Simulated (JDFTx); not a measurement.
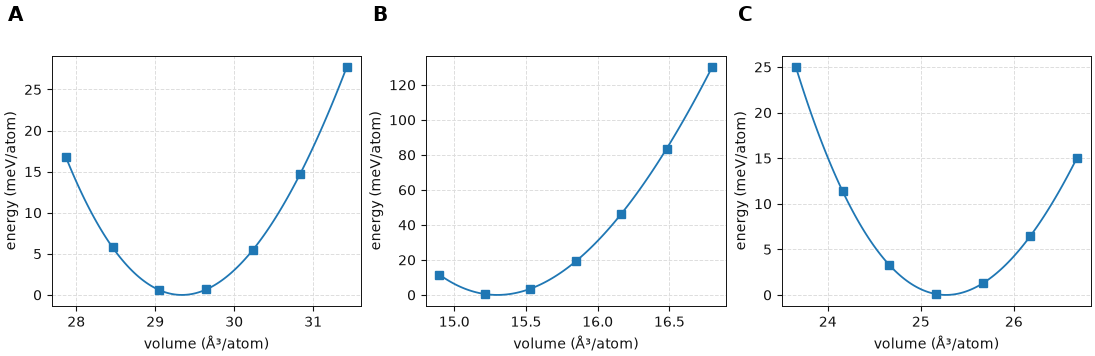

Each panel shows the energy against volume for one of these solids: InP, F-43m (No. 216); W, Im-3m (No. 229); YSb, Fm-3m (No. 225).

Computed with JDFTx 1.7.0 (patched build): plane-wave DFT, no spin polarisation; energies at scaled volumes of the given cell, shape and fractions fixed, counted from the fit's minimum, third-order Birch-Murnaghan fit. Level: r2SCAN.

**Which panel belongs to which solid?**

A is YSb (energy from 0.58 meV/atom to 27.73 meV/atom, V0 29.34 Å³/atom, B0 67.1 GPa); B is W (energy from 1 meV/atom to 130 meV/atom, V0 15.3 Å³/atom, B0 334 GPa); C is InP (energy from 0.08 meV/atom to 24.99 meV/atom, V0 25.27 Å³/atom, B0 68.3 GPa).

For InP, limits of the calculation: metagga forces on grid.

For W, limits of the calculation: metagga forces on grid.

For YSb, limits of the calculation: coarse mesh; metagga forces on grid.
